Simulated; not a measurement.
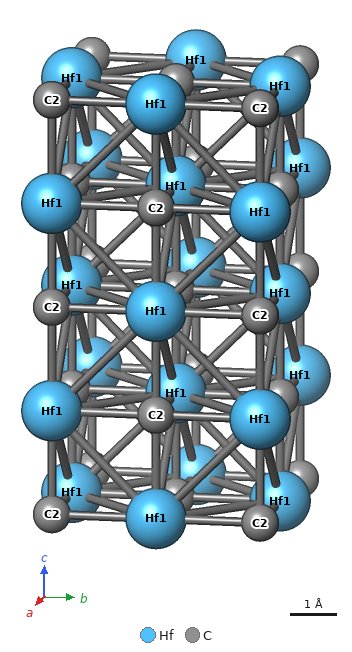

The starting point is a symmetric starting cell of HfC. Style: ball-and-stick. Shown: the conventional cell (4 times the calculation's cell), repeated 1 × 1 × 2 with one cell outlined, slightly off an axis. Lengths and directions refer to the drawn axes.

Method: DFT PBE, scalar-relativistic, plane waves, PAW. (plane-wave cutoff 420 eV; k-point mesh 15 × 14 × 15; occupations gaussian; smearing width 0.1 eV; no spin polarisation)

The variant: The cell is strained by −5.1 % along [1 −1 1] and −2.1 % across it (volume −9.1 %), the atoms keeping their fractional coordinates. No relaxation follows. The starting cell wasn't computed here and needn't be at equilibrium, so the pressure needn't be due to the change alone.

**Predict the response.**

The pressure is 27.1 GPa (not all of it need come from the change, since the unchanged cell can be under pressure at this level too). The principal stresses (compression positive) are 34.5 GPa along [1 −1 1] and 23.4 GPa across it. All forces vanish by symmetry. Near-neighbour distances before and after: Hf–Hf 3.288 → 3.153 to 3.219 Å, C–Hf 2.325 → 2.253 Å. The space group (tolerance 0.01 Å) goes from Fm-3m (No. 225) to R-3m (No. 166).

The changed structure in the same view:

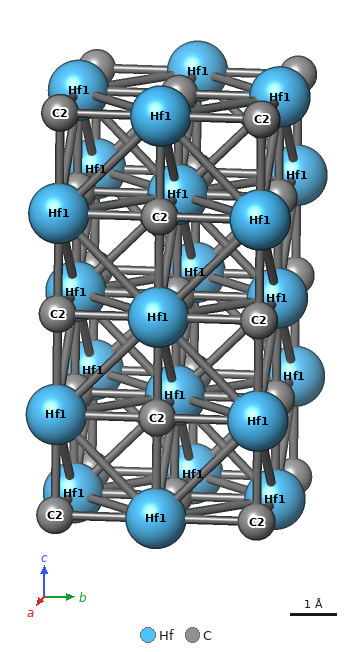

Cost: the PBE single point behind this (2 atoms in its input) took 21 s on one thread (processor not recorded). The program was a development build.
